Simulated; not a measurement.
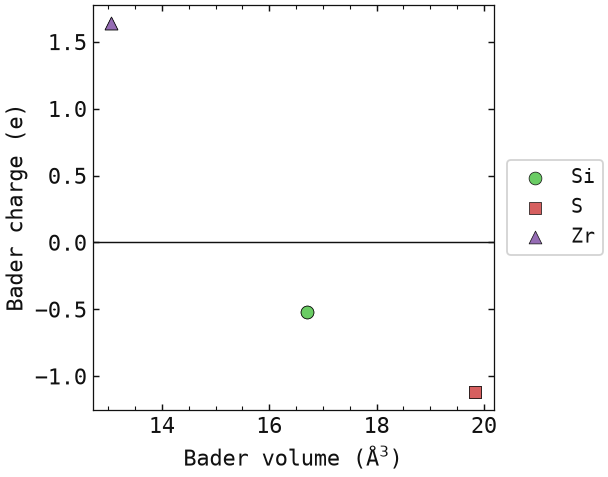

Bader charges of the atoms (positive: electrons lost), against the volumes of their basins. System: ZrSiS, space group P4/nmm, 6 atoms in the cell, a database entry, rescaled. DFT with PBEsol, PAW plane waves, no spin polarisation, 7×7×3 k mesh, Methfessel-Paxton smearing of 0.058 eV.

The Bader charges are Zr +1.64 e, Si −0.52 e and S −1.12 e. Summed over the cell, Zr gives up most (3.3 e) and S takes most (2.2 e). S has the largest basins, 19.8 Å³ on average, and Zr the smallest, 13.1 Å³.

Cost: the run behind this (6 atoms in its input) took 48 s (wall time) on one thread (processor not recorded). The program was a development build.
